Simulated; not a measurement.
System: antifluorite-type Li$_{2}$Se, space group Fm-3m (No. 225), 3 atoms in the primitive cell, in a cell relaxed beforehand; cubic a = 5.945 Å. Here the cell is stretched along z by ±0.5 %, with x and y held, and the atoms are carried along without relaxing. Level of theory: PBEsol, built-in PAW set, no spin polarisation, no spin-orbit coupling, 6×6×6 k mesh, 420 eV cutoff, fixed occupations.

Unstrained, the conduction levels that are followed lie 2.82 eV (X) and 3.36 eV (Γ) above the valence top at Γ.

How will the band edges respond?

Answer. For each 1 % of strain: +34 meV at X [001], −4 meV at X [100]/[010] and −42 meV at Γ. For the X valleys E[001] − E[100] = Ξu (εzz − εxx), and the splitting is +38 meV for 1 %, so Ξu = 3.8 eV. The threefold valence top splits at 34 meV for each 1 % of strain; under tension the single level lies below the pair. With E(single) − E(pair) = 3b (εzz − εxx), b = −1.12 eV.

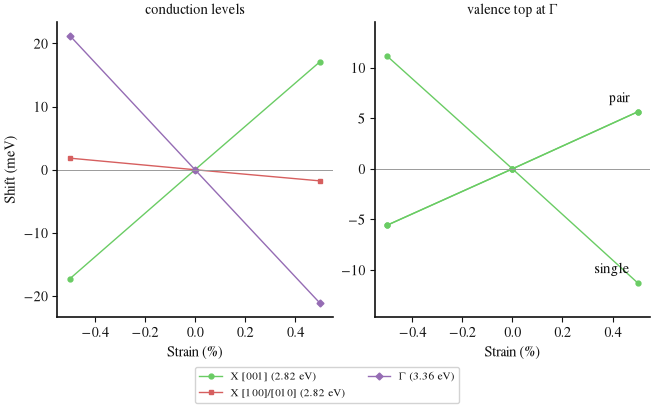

Shifts of the lowest conduction level at the points named, against the centre of the valence top at Γ (unstrained energies in the legend), and the splitting of that top about its centre. Directions are on the cubic axes.

Spin-orbit coupling is left out, which matters for Se. The PAW data sets were made with another functional. LDA, GGA and most meta-GGA functionals understate gaps. Spin-orbit coupling, left out here, splits this threefold top even without strain.

Cost: 3 timed runs behind this (inputs of 3 atoms) took 1 to 1.7 s of wall time each, on 2 threads of Intel Xeon Platinum 8259CL (Skylake/Cascade Lake). Launch command: `dft run input.yaml --threads 2 --pin off --max-ram 6144MiB --backend cpu --events-out ev --progress --plain --runs-dir out`. The hosts were shared, and the program was a development build.
